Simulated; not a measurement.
# SiO2: a test of stability by relaxation, part 2 of 4

This session takes SiO2 and sets out to relax the cell and break the symmetry and see whether a relaxation comes back.

DFT r2SCAN, scalar-relativistic, plane waves, PAW. The steps go on from the part before.

### 3 The relaxation

Contents of input.yaml:

```yaml
crystal:
  lattice:
    - [5.0690738885, 0.0, 0.0]
    - [-2.5345369442, 4.3899467611, 0.0]
    - [0.0, 0.0, 8.55848854]
  atoms:
    - { symbol: Si, position: [0.66666667, 0.33333333, 0.9371258] }
    - { symbol: Si, position: [0.66666667, 0.33333333, 0.5628742] }
    - { symbol: Si, position: [0.33333333, 0.66666667, 0.0628742] }
    - { symbol: Si, position: [0.33333333, 0.66666667, 0.4371258] }
    - { symbol: O, position: [0.0, 0.42125874, 0.0] }
    - { symbol: O, position: [0.42125874, 0.42125874, 0.5] }
    - { symbol: O, position: [0.57874126, 0.0, 0.5] }
    - { symbol: O, position: [0.57874126, 0.57874126, 0.0] }
    - { symbol: O, position: [0.0, 0.57874126, 0.5] }
    - { symbol: O, position: [0.66666667, 0.33333333, 0.75] }
    - { symbol: O, position: [0.33333333, 0.66666667, 0.25] }
    - { symbol: O, position: [0.42125874, 0.0, 0.0] }
basis:
  ecutwfc: 500
kpoints:
  mp_grid: { grid: [6, 6, 4] }
hamiltonian:
  xc: r2scan
scf:
  occupations: { method: gaussian, width: 0.02 }
output:
  forces: true
  stress: true
  eigenvalues: true
relax:
  adjacent_minimum: "off"
  f_tol: 0.005
  max_steps: 80
  cell: { stress_tol: 0.05 }
```

Started as:

```console
> dft run input.yaml --threads 2 --pin off --max-ram 5120MiB --backend cpu --events-out ev --progress --plain --runs-dir out
```

What it wrote:

```text
Warning: RAYON_NUM_THREADS=2 ignored (pool sized by the plan → 2); use --threads N
Engine: dft, aarch64-unknown-linux-gnu
Pseudopotentials: kind: paw
Pseudopotential: Si, paw, valence charge 4, recommended cutoff 500 eV (meta_gga), Si.paw
Pseudopotential: O, paw, valence charge 6, recommended cutoff 500 eV (meta_gga), O.paw
Functional definition: r2SCAN
  parameter k0 = 0.174
  parameter k1 = 0.065
  parameter a1 = 4.9479
  exchange = r2scan_x(k0 = k0, k1 = k1, a1 = a1)
  correlation = r2scan_c
Crystal: 12 atoms, lattice volume = 190.452 Å³
Basis set: ecut = 500 eV, 4843 PW (Γ), exchange–correlation on 160×160×256 points (64 copies of the dense FFT grid, shifted against one another)
Bands: 44, of which v1, the nominal top of the filled ones, is band 32 counted from 1 (31 counted from 0)
Symmetry: 12 space group operations
Space group: P6322 (ITA 182), of the structure as read, at distance tolerance 5.8e-5 Å
k-points: 21 of 144 (time reversal used)
Non-local potential: Si, projectors of the file, l = 0: 2, l = 1: 2, l = 2: 2
Non-local potential: O, projectors of the file, l = 0: 2, l = 1: 2, l = 2: 1
PAW form: soft (Blöchl's): semilocal exchange-correlation on the pseudo side does not see the compensation charge
PAW frozen core: Si, regenerated for the run's functional (the file was generated under x = pbe(κ = 0.804, μ = 0.2195149727645171), c = pbe(β = 0.06672455060314922))
PAW frozen core: O, regenerated for the run's functional (the file was generated under x = pbe(κ = 0.804, μ = 0.2195149727645171), c = pbe(β = 0.06672455060314922))
PAW one-centre angular grid: Si, 302 points (default); XC on 160 Gauss nodes
PAW one-centre angular grid: O, 302 points (default); XC on 160 Gauss nodes
Initial density: superposition of atomic densities (neutral atoms: chi_scale 0, normalization atom), corrected by the library's trained network
Initial wavefunctions: pseudopotential atomic-orbital guess
Functional: x = r2scan, c = r2scan; τ floored in thin density (d = 2e-4 eV/Å³)
SCF iter   1: F=—  HF=-7119.895417 eV  |F-HF|=—  |Δ(HF+E_count)|=         —  Δρ=6.41e-3  dr2=7.57e-2  dr2_τ=1.06e0  ethr=1.77e-3  ⟨swp⟩=7.8  Hψ=4939  notcnv=0  defer=12
preconditioner: auto → Resta (q_TF=auto, 2.275 Å⁻¹)  ε∞=2.5  [insulator: Δε(μ)=6.227 eV  Ē_g=17.784 eV  σ=0.020 eV  W_gap=1.00  n_scr=36 (ndim 8)  ℏωp=21.5 eV  f_vac=0.289  D(μ)=0.00/eV (n_scr^D=0)  ε∞_Penn≈2.5]
SCF iter   2: F=—  HF=-7120.231661 eV  |F-HF|=—  |Δ(HF+E_count)|=   3.36e-1  Δρ=4.18e-3  dr2=2.09e-2  dr2_τ=1.77e-3  ethr=1.18e-4  ⟨swp⟩=3.5  Hψ=2117  notcnv=0  defer=90
SCF iter   3: F=—  HF=-7120.229333 eV  |F-HF|=—  |Δ(HF+E_count)|=   2.33e-3  Δρ=5.12e-4  dr2=4.53e-4  dr2_τ=1.97e-4  ethr=3.26e-5  ⟨swp⟩=2.0  Hψ=1500  notcnv=0  defer=90
SCF iter   4: F=—  HF=-7120.229394 eV  |F-HF|=—  |Δ(HF+E_count)|=   6.08e-5  Δρ=1.71e-4  dr2=2.79e-5  dr2_τ=3.54e-6  ethr=7.08e-7  ⟨swp⟩=2.0  Hψ=1481  notcnv=0  defer=90
SCF iter   5: F=—  HF=-7120.229543 eV  |F-HF|=—  |Δ(HF+E_count)|=   1.49e-4  Δρ=8.04e-5  dr2=9.34e-6  dr2_τ=1.04e-6  ethr=4.36e-8  ⟨swp⟩=2.0  Hψ=1500  notcnv=0  defer=90
SCF iter   6: F=—  HF=-7120.229543 eV  |F-HF|=—  |Δ(HF+E_count)|=   2.32e-7  Δρ=3.34e-5  dr2=2.04e-6  dr2_τ=4.62e-8  ethr=1.46e-8  ⟨swp⟩=2.0  Hψ=1272  notcnv=0  defer=90
SCF iter   7: F=-7120.229543 eV  HF=-7120.229543 eV  |F-HF|=5.51e-8  |Δ(HF+E_count)|=   1.17e-7  Δρ=3.82e-6  dr2=2.26e-8  dr2_τ=2.28e-9  ethr=1.56e-10  ⟨swp⟩=11.8  Hψ=5378  notcnv=0
SCF 1 converged in 7 iterations: F = -7120.229543 eV  dr2 = 2.26e-8
relax step   1: F+E_penalty+E_count = -7120.22954309 eV  Δ(F+E_penalty+E_count) = +0.000e0 eV  max|allowed force component| = 3.126e-2 eV/Å  Δτ_max = 0.0000 Å  P = +0.055 GPa  Ω = 190.452 Å³  (7 SCF iters, dr2 threshold 1.00e-7 eV, accepted)
Crystal: 12 atoms, lattice volume = 190.399 Å³
Basis set: ecut = 500 eV, 4819 PW (Γ), exchange–correlation on 160×160×256 points (64 copies of the dense FFT grid, shifted against one another)
Initial density: handed on by an earlier stage of this run
Initial wavefunctions: those handed on with the density
iter 1 solved again at ethr=3.34e-8 eV; its pass at ethr=3.10e-3 eV (dr2=2.14e-5 eV) is discarded
SCF iter   1: F=—  HF=-7120.229782 eV  |F-HF|=—  |Δ(HF+E_count)|=         —  Δρ=1.40e-4  dr2=2.58e-5  dr2_τ=4.60e-4  ethr=3.34e-8  ⟨swp⟩=2.8  Hψ=3849  notcnv=0
preconditioner: auto → Resta (q_TF=auto, 2.275 Å⁻¹)  ε∞=2.5  [insulator: Δε(μ)=6.177 eV  Ē_g=17.706 eV  σ=0.020 eV  W_gap=1.00  n_scr=36 (ndim 8)  ℏωp=21.5 eV  f_vac=0.291  D(μ)=0.00/eV (n_scr^D=0)  ε∞_Penn≈2.5]
SCF iter   2: F=—  HF=-7120.229809 eV  |F-HF|=—  |Δ(HF+E_count)|=   2.71e-5  Δρ=8.25e-5  dr2=9.22e-6  dr2_τ=4.26e-7  ethr=3.34e-8  ⟨swp⟩=2.0  Hψ=1711  notcnv=0
SCF iter   3: F=—  HF=-7120.229807 eV  |F-HF|=—  |Δ(HF+E_count)|=   2.13e-6  Δρ=3.12e-5  dr2=1.12e-6  dr2_τ=2.16e-7  ethr=1.44e-8  ⟨swp⟩=2.0  Hψ=1461  notcnv=0
SCF iter   4: F=—  HF=-7120.229807 eV  |F-HF|=—  |Δ(HF+E_count)|=   2.13e-8  Δρ=1.25e-5  dr2=1.41e-7  dr2_τ=1.33e-8  ethr=1.76e-9  ⟨swp⟩=2.0  Hψ=1368  notcnv=0
SCF iter   5: F=—  HF=-7120.229807 eV  |F-HF|=—  |Δ(HF+E_count)|=   8.73e-8  Δρ=1.03e-5  dr2=1.62e-7  dr2_τ=1.49e-8  ethr=9.54e-11  ⟨swp⟩=7.5  Hψ=4669  notcnv=0
SCF iter   6: F=-7120.229807 eV  HF=-7120.229807 eV  |F-HF|=1.78e-8  |Δ(HF+E_count)|=   1.66e-9  Δρ=4.34e-6  dr2=2.79e-8  dr2_τ=5.61e-10  ethr=9.54e-11  ⟨swp⟩=2.6  Hψ=3391  notcnv=0
SCF 2 converged in 6 iterations: F = -7120.229807 eV  dr2 = 2.79e-8
relax step   2: F+E_penalty+E_count = -7120.22980735 eV  Δ(F+E_penalty+E_count) = -2.643e-4 eV  max|allowed force component| = 3.040e-2 eV/Å  Δτ_max = 0.0013 Å  P = +0.036 GPa  Ω = 190.399 Å³  energy of the carried Pulay correction = +1.703e-5 eV  (6 SCF iters, dr2 threshold 6.11e-8 eV, accepted)
Crystal: 12 atoms, lattice volume = 188.355 Å³
Basis set: ecut = 500 eV, 4765 PW (Γ), exchange–correlation on 160×160×256 points (64 copies of the dense FFT grid, shifted against one another)
iter 1 solved again at ethr=3.41e-5 eV; its pass at ethr=3.10e-3 eV (dr2=2.18e-2 eV) is discarded
SCF iter   1: F=—  HF=-7120.306972 eV  |F-HF|=—  |Δ(HF+E_count)|=         —  Δρ=4.05e-3  dr2=2.24e-2  dr2_τ=3.77e-1  ethr=3.41e-5  ⟨swp⟩=4.1  Hψ=4626  notcnv=0
preconditioner: auto → Resta (q_TF=auto, 2.279 Å⁻¹)  ε∞=2.5  [insulator: Δε(μ)=6.197 eV  Ē_g=17.728 eV  σ=0.020 eV  W_gap=1.00  n_scr=36 (ndim 8)  ℏωp=21.6 eV  f_vac=0.282  D(μ)=0.00/eV (n_scr^D=0)  ε∞_Penn≈2.5]
SCF iter   2: F=—  HF=-7120.235206 eV  |F-HF|=—  |Δ(HF+E_count)|=   7.18e-2  Δρ=2.35e-3  dr2=6.87e-3  dr2_τ=3.86e-4  ethr=3.41e-5  ⟨swp⟩=3.4  Hψ=2112  notcnv=0
SCF iter   3: F=—  HF=-7120.233826 eV  |F-HF|=—  |Δ(HF+E_count)|=   1.38e-3  Δρ=8.47e-4  dr2=8.25e-4  dr2_τ=1.83e-4  ethr=1.07e-5  ⟨swp⟩=2.2  Hψ=1678  notcnv=0
SCF iter   4: F=—  HF=-7120.233773 eV  |F-HF|=—  |Δ(HF+E_count)|=   5.29e-5  Δρ=2.50e-4  dr2=5.31e-5  dr2_τ=6.04e-6  ethr=1.29e-6  ⟨swp⟩=2.0  Hψ=1569  notcnv=0
SCF iter   5: F=—  HF=-7120.233977 eV  |F-HF|=—  |Δ(HF+E_count)|=   2.04e-4  Δρ=8.27e-5  dr2=1.15e-5  dr2_τ=1.93e-6  ethr=8.30e-8  ⟨swp⟩=2.0  Hψ=1709  notcnv=0
SCF iter   6: F=—  HF=-7120.233978 eV  |F-HF|=—  |Δ(HF+E_count)|=   7.36e-7  Δρ=2.70e-5  dr2=1.22e-6  dr2_τ=1.21e-7  ethr=1.79e-8  ⟨swp⟩=2.0  Hψ=1371  notcnv=0
SCF iter   7: F=—  HF=-7120.233978 eV  |F-HF|=—  |Δ(HF+E_count)|=   1.52e-8  Δρ=7.58e-6  dr2=1.05e-7  dr2_τ=9.08e-9  ethr=1.91e-9  ⟨swp⟩=2.0  Hψ=1440  notcnv=0
SCF iter   8: F=-7120.233978 eV  HF=-7120.233978 eV  |F-HF|=7.36e-9  |Δ(HF+E_count)|=   1.13e-7  Δρ=1.49e-6  dr2=5.55e-9  dr2_τ=1.92e-10  ethr=9.03e-11  ⟨swp⟩=6.0  Hψ=3778  notcnv=0
SCF 3 converged in 8 iterations: F = -7120.233978 eV  dr2 = 5.55e-9
relax step   3: F+E_penalty+E_count = -7120.23397804 eV  Δ(F+E_penalty+E_count) = -4.171e-3 eV  max|allowed force component| = 3.886e-2 eV/Å  Δτ_max = 0.0373 Å  P = -0.111 GPa  Ω = 188.355 Å³  energy of the carried Pulay correction = +6.800e-4 eV  (8 SCF iters, dr2 threshold 5.78e-8 eV, accepted)
[... 11 lines left out ...]
relax step   4: F+E_penalty+E_count = -7120.23407530 eV  Δ(F+E_penalty+E_count) = -9.726e-5 eV  max|allowed force component| = 2.653e-2 eV/Å  Δτ_max = 0.0034 Å  P = +0.125 GPa  Ω = 187.876 Å³  energy of the carried Pulay correction = +8.363e-4 eV  (6 SCF iters, dr2 threshold 1.17e-7 eV, rejected (line search))
[... 12 lines left out ...]
relax step   5: F+E_penalty+E_count = -7120.23415826 eV  Δ(F+E_penalty+E_count) = -1.802e-4 eV  max|allowed force component| = 6.542e-4 eV/Å  Δτ_max = 0.0017 Å  P = -0.002 GPa  Ω = 188.125 Å³  energy of the carried Pulay correction = +7.550e-4 eV  (8 SCF iters, accepted)
Initial wavefunctions: pseudopotential atomic-orbital guess (no wavefunctions were taken with the density)
iter 1 solved again at ethr=2.33e-7 eV; its pass at ethr=3.10e-3 eV (dr2=1.49e-4 eV) is discarded
SCF iter   1: F=—  HF=-7120.233137 eV  |F-HF|=—  |Δ(HF+E_count)|=         —  Δρ=3.60e-5  dr2=2.29e-7  dr2_τ=9.47e-7  ethr=2.33e-7  ⟨swp⟩=4.2  Hψ=7729  notcnv=0
preconditioner: auto → Resta (q_TF=auto, 2.280 Å⁻¹)  ε∞=2.5  [insulator: Δε(μ)=6.182 eV  Ē_g=17.715 eV  σ=0.020 eV  W_gap=1.00  n_scr=36 (ndim 8)  ℏωp=21.7 eV  f_vac=0.283  D(μ)=0.00/eV (n_scr^D=0)  ε∞_Penn≈2.5]
SCF iter   2: F=—  HF=-7120.233335 eV  |F-HF|=—  |Δ(HF+E_count)|=   1.98e-4  Δρ=1.86e-5  dr2=6.05e-8  dr2_τ=7.66e-8  ethr=3.58e-10  ⟨swp⟩=2.6  Hψ=1647  notcnv=0
SCF iter   3: F=—  HF=-7120.233335 eV  |F-HF|=—  |Δ(HF+E_count)|=   1.57e-7  Δρ=1.13e-6  dr2=1.22e-9  dr2_τ=4.36e-10  ethr=9.46e-11  ⟨swp⟩=2.0  Hψ=1576  notcnv=0
SCF iter   4: F=-7120.233335 eV  HF=-7120.233335 eV  |F-HF|=4.82e-11  |Δ(HF+E_count)|=  6.00e-11  Δρ=3.43e-7  dr2=6.94e-11  dr2_τ=4.08e-11  ethr=1.00e-12  ⟨swp⟩=7.2  Hψ=3993  notcnv=0
SCF 6 converged in 4 iterations: F = -7120.233335 eV  dr2 = 6.94e-11
relax step   6: F+E_penalty+E_count = -7120.23333508 eV  Δ(F+E_penalty+E_count) = +8.232e-4 eV  max|allowed force component| = 6.425e-4 eV/Å  Δτ_max = 0.0000 Å  P = +0.003 GPa  Ω = 188.125 Å³  stress off target by 3.77e-3 GPa  SCF on the basis re-selected at this cell (its energy is not comparable with the rows above)  (4 SCF iters)
basis re-selected at this cell: Δ(F+E_penalty+E_count) = +8.232e-4 eV, ΔP = +0.005 GPa vs the last step (what re-selecting the basis moved, of the pressure what is left beyond the Pulay correction that the steps carried, after the strain that the cell walked since its last selection, with what the two solves' SCF thresholds leave and, on support functions, any second-order correction that the steps lacked; it is no measure of the basis error at this ecutwfc). This SCF's stress stands 3.77e-3 GPa from its target on what of the cell is left free (relax.cell.stress_tol is 5.00e-2 GPa) and its largest allowed force component is 6.42e-4 eV/Å (relax.f_tol is 5.00e-3 eV/Å): within both
SCF converged after 4 iterations
Free energy (F): -7120.233335 eV
Harris-Foulkes:  -7120.233335 eV  (|F-HF|=4.82e-11)
Internal energy: -7120.233335 eV  (E = F + TS)
E sigma→0 (E₀):  -7120.233335 eV
Fermi energy:    3.370368 eV
--- Per-component energies (eV) ---
  E_band       = -447.480463
  E_kinetic    = 1621.337916
  E_local      = -4930.570306  (includes V_loc(G=0)·N_el)
  E_nonlocal   = 472.017658
  E_hartree    = 1850.369898
  E_xc         = -799.762495
  E_vxc        = -1058.995917  (∫ρ·V_xc dr)
  E_paw        = -3368.206412  (= ΣΔE_a)
  E_vpaw       = -318.991459  (= ΣTr[D̂ρ^β])
  E_aug_tail   = 0.008675  (compensation charges beyond the density's cutoff)
  E_vtau       = 66.972958  (kinetic-family band-sum trace: ∫τ·v_τ [+ j·A + Jᵃ·Aᵃ] dr)
  E_ewald      = -1964.867009
  E_core_change = -0.561259  (= ΣΔE_core)
  E_smearing   = -0.000000  (= −TS)
  E_closure    = -0.000000  (closes the sum)
  Σ components = -7120.233335   (vs F -7120.233335, Δ=0.00e0)
--- Forces (eV/Å), atoms counted from 1 ---
  atom   1  Si     0.00000000     0.00000000     0.00064248
  atom   2  Si     0.00000000     0.00000000    -0.00064248
  atom   3  Si    -0.00000000    -0.00000000    -0.00064248
  atom   4  Si    -0.00000000    -0.00000000     0.00064248
  atom   5  O      0.00005707    -0.00009884    -0.00000000
  atom   6  O     -0.00005707    -0.00009884    -0.00000000
  atom   7  O      0.00011413    -0.00000000     0.00000000
  atom   8  O      0.00005707     0.00009884    -0.00000000
  atom   9  O     -0.00005707     0.00009884    -0.00000000
  atom  10  O      0.00000000     0.00000000    -0.00000000
  atom  11  O     -0.00000000    -0.00000000     0.00000000
  atom  12  O     -0.00011413     0.00000000     0.00000000
  max |Σ_I F_I| component: 2.02e-17 eV/Å
--- Stress (GPa, compression-positive) ---
        0.003771       0.000000      -0.000000
        0.000000       0.003771       0.000000
       -0.000000       0.000000       0.001557
  P = ⅓ Tr σ = 0.0030 GPa (0.030 kbar)
--- Band table (eV; the first three rows and the last of 21) ---
  k-point 0: bands = ["-20.1658", "-19.7611", "-18.7707", "-18.1435", "-18.1206", "-18.1206", "-18.1104", "-18.1104", "-9.5231", "-8.2669", "-6.3779", "-5.6162", "-5.5766", "-5.5766", "-5.3910", "-5.3910", "-2.8187", "-2.3742", "-2.3742", "-2.0237", "-2.0237", "-1.7585", "-1.6680", "-1.6680", "-1.6309", "-1.6309", "-0.5709", "-0.5506", "-0.5506", "-0.5150", "0.2198", "0.2198", "6.4615", "8.9668", "9.0801", "10.0808", "10.6803", "10.6803", "11.1447", "11.3524", "11.3524", "11.7045", "13.1289", "13.1289"]
  k-point 1: bands = ["-20.1220", "-19.8451", "-18.6557", "-18.2216", "-18.1203", "-18.1179", "-18.1131", "-18.1107", "-9.3774", "-8.5152", "-6.1993", "-5.6877", "-5.6141", "-5.4872", "-5.4836", "-5.3475", "-2.6762", "-2.3647", "-2.3129", "-2.1128", "-2.0861", "-1.9282", "-1.6554", "-1.6518", "-1.6333", "-1.6312", "-0.5940", "-0.5597", "-0.5214", "-0.2535", "-0.0434", "0.2792", "6.6812", "8.0899", "9.9533", "10.2839", "10.3997", "10.8111", "11.0773", "11.2364", "11.4189", "11.9738", "12.6579", "13.0211"]
  k-point 2: bands = ["-20.0011", "-20.0011", "-18.4228", "-18.4228", "-18.1172", "-18.1172", "-18.1138", "-18.1138", "-8.9899", "-8.9899", "-5.8978", "-5.8978", "-5.5779", "-5.5779", "-5.3869", "-5.3869", "-2.3152", "-2.3152", "-2.2680", "-2.2680", "-2.2061", "-2.2061", "-1.6405", "-1.6405", "-1.6360", "-1.6360", "-0.5384", "-0.5384", "-0.3722", "-0.3722", "0.0903", "0.0903", "7.2699", "7.2699", "10.4619", "10.4619", "10.6892", "10.6892", "10.8354", "10.8354", "11.8832", "11.8832", "12.8022", "12.8022"]
  k-point 20: bands = ["-19.5010", "-19.5010", "-19.0260", "-19.0260", "-18.1579", "-18.1579", "-18.1513", "-18.1513", "-8.0267", "-8.0267", "-6.7230", "-6.7230", "-5.2140", "-5.2140", "-5.0116", "-5.0116", "-2.8645", "-2.8645", "-2.6190", "-2.6190", "-2.0424", "-2.0424", "-1.8594", "-1.8594", "-1.1954", "-1.1954", "-0.9710", "-0.9710", "-0.4433", "-0.4433", "-0.2955", "-0.2955", "9.7604", "9.7604", "9.7645", "9.7645", "9.8649", "9.8649", "11.4221", "11.4221", "11.6414", "11.6414", "12.1489", "12.1489"]
--- Relaxed structure (5 steps of the walk, 4 accepted, 1 SCFs on fresh bases) ---
  F+E_penalty+E_count = -7120.23333508 eV   max|allowed force component| = 6.425e-4 eV/Å   (the final SCF, on the basis selected at the relaxed cell)
  cell:  # Å, volume = 188.1250 Å³
    - [5.036075433853019, -2.867964400335631e-11, -3.066827603347787e-30]
    - [-2.518037716901672, 4.361369261105793, 4.662494189224714e-19]
    - [2.4829120498802915e-33, 9.089837589775194e-19, 8.56507785969376]
  atoms:
    - { symbol: Si, position: [0.6666666666666667, 0.3333333333333334, 0.9370460698140636] }
    - { symbol: Si, position: [0.6666666666666667, 0.3333333333333334, 0.5629539301859364] }
    - { symbol: Si, position: [0.33333333333333337, 0.6666666666666667, 0.06295393018593651] }
    - { symbol: Si, position: [0.33333333333333337, 0.6666666666666667, 0.43704606981406346] }
    - { symbol: O, position: [-1.02047067782412e-38, 0.4133082251271164, 7.54269427515717e-20] }
    - { symbol: O, position: [0.4133082251271162, 0.4133082251271163, 0.5] }
    - { symbol: O, position: [0.5866917748728838, -3.05350575736446e-19, 0.5] }
    - { symbol: O, position: [0.5866917748728837, 0.5866917748728839, -7.549292269938812e-20] }
    - { symbol: O, position: [-5.556325549625768e-17, 0.5866917748728838, 0.5] }
    - { symbol: O, position: [0.6666666666666667, 0.3333333333333334, 0.7500000000000001] }
    - { symbol: O, position: [0.33333333333333337, 0.6666666666666667, 0.25] }
    - { symbol: O, position: [0.4133082251271162, -1.7707814921839311e-19, -3.298997465260896e-23] }
```

It took 100 s on 2 threads of Arm Neoverse V2, shared host; peak memory 0.83 GiB.

The steps of the relaxation:

| step | energy from step 1 (eV/cell) | largest force component (eV/Å) | pressure (GPa) | volume (Å³) |
| --- | --- | --- | --- | --- |
| 1 | 0.0000 | 0.0313 | 0.05 | 190.45 |
| 2 | -0.0003 | 0.0304 | 0.04 | 190.40 |
| 3 | -0.0044 | 0.0389 | -0.11 | 188.35 |
| 4 | -0.0045 | 0.0265 | 0.13 | 187.88 |
| 5 | -0.0046 | 0.0007 | 0.00 | 188.12 |
| 6 | -0.0038 | 0.0006 | 0.00 | 188.12 |

Step 1 is the start. Step 6 repeats the geometry before it on a plane-wave basis chosen anew for that cell, so its energy need not be comparable with the rows above. Step 4 was tried and not accepted.

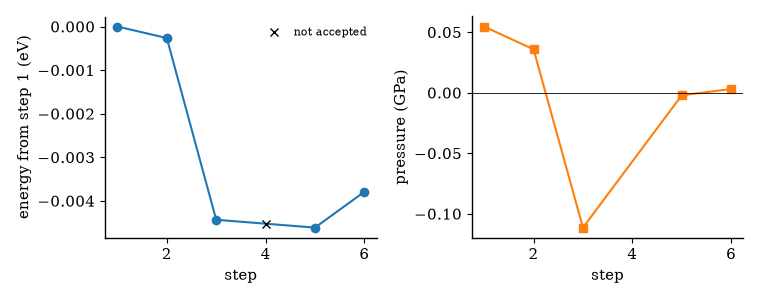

Energy and pressure along the relaxation.

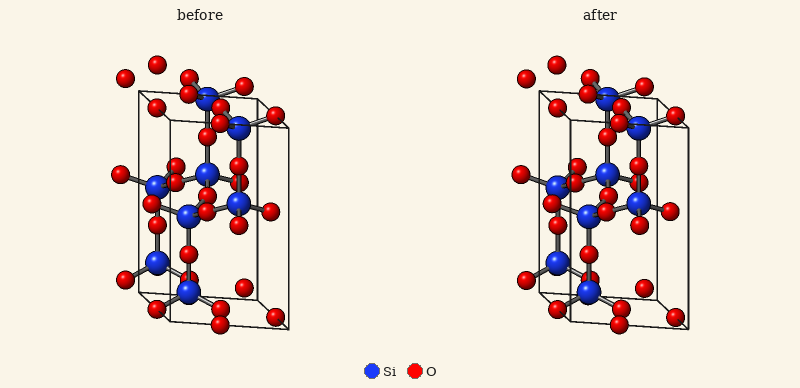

Before and after, at one scale. The change is too small to see at this scale.

|  | before | after | change |
| --- | --- | --- | --- |
| a (Å) | 5.069 | 5.036 | -0.7 % |
| b (Å) | 5.069 | 5.036 | -0.7 % |
| c (Å) | 8.558 | 8.565 | +0.1 % |
| volume (Å³/atom) | 15.87 | 15.68 | -1.2 % |
| shortest distance (Å) | 1.602 | 1.602 | 0.0 % |
| space group (0.01 Å) | P6_322 | P6_322 | same |

The run keeps the 12 symmetry operations of the start, so it could not have lowered the symmetry.

[end of part 2 of 4]
